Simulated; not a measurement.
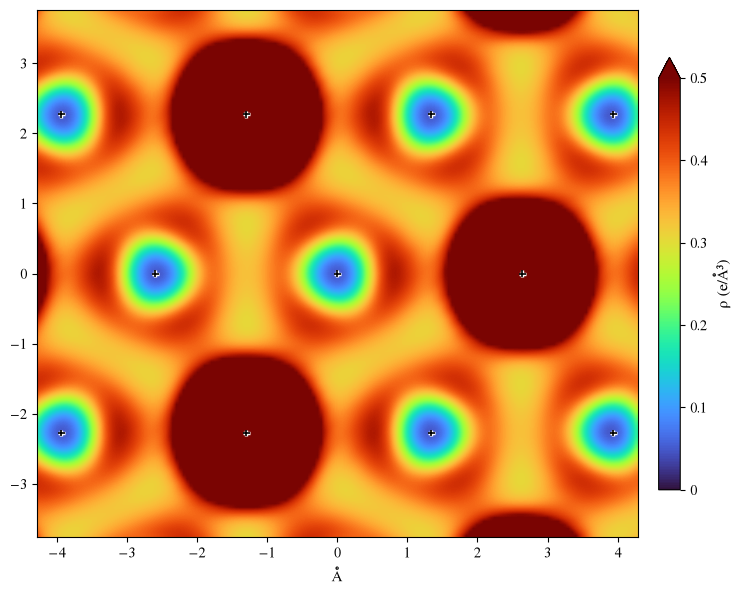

The valence charge density (pseudo) on a plane through atoms (crosses mark nuclei in the plane).

Theory: DFT PBE, scalar-relativistic, plane waves, PAW.

Candidates:
A. C, a = 2.47 Å, b = 2.47 Å, c = 25.73 Å, α = 90.00°, β = 90.00°, γ = 120.00°. Space group R-3m; a cell that goes back to a database of computed crystals (as listed there, or changed since), not necessarily the ambient phase.
B. Si$_{2}$Mo, a = 7.87 Å, b = 7.88 Å, c = 7.88 Å, α = 75.54°, β = 60.02°, γ = 60.02°. Space group I4/mmm; computed without spin polarisation.

Which system is this?

Answer. Candidate B: Si$_{2}$Mo on the (001) plane of the calculation cell, which holds Si and Mo. Si–Mo (2.62 Å): ρ at the midpoint is about 0.4 e/Å³.

Of two timed runs behind this (inputs of 4 to 27 atoms), the shorter took 13 s of wall time and the longer 5.5 min, on 1 to 4 threads of Arm Neoverse V1 or Arm Neoverse V2. The hosts were shared, and the program was a development build.
